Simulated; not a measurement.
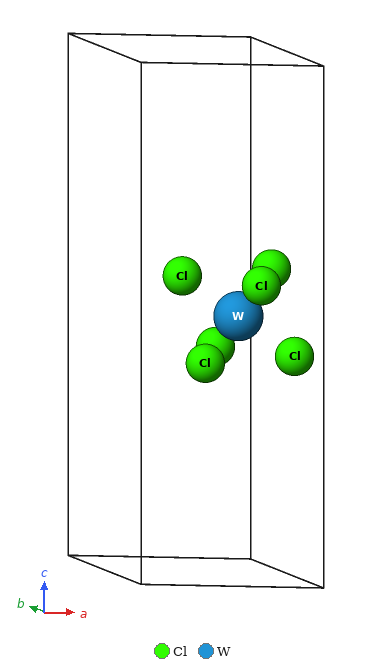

Crystal structure, spheres-only style, seen from the side at a slight tilt. The parallelepiped is the simulation cell. Finite groups of bonded atoms are drawn whole.

WCl₆, a = 6.12 Å, b = 6.12 Å, c = 17.66 Å, α = 90.00°, β = 90.00°, γ = 120.00°.

Electronic-structure method: DFT PBE+D3(BJ), scalar-relativistic, plane waves, PAW. Parameters: a cutoff energy of 420 eV, a 6×6×1 sampling of the Brillouin zone, Gaussian smearing of 0.05 eV, no spin polarisation.

### Does it come out as a metal, or with a gap?

A semiconductor at this level, with a gap of 1.72 eV on the k-mesh (the true edges may lie between mesh points, so the gap can be somewhat smaller).

The initial geometry was a structure as deposited in the Crystallography Open Database, from which, or from its relaxed cell, a slab was cut. Earlier steps of the study may have refined or changed the cell and positions. The program was used for an electronic-structure calculation on it.

Time and hardware: the PBE+D3(BJ) single point behind this (7 atoms in its input) took 9.7 s on 2 threads of Arm Neoverse V1, with a peak memory of 0.71 GiB. The host was shared, so the time is rough. The program was a development build.
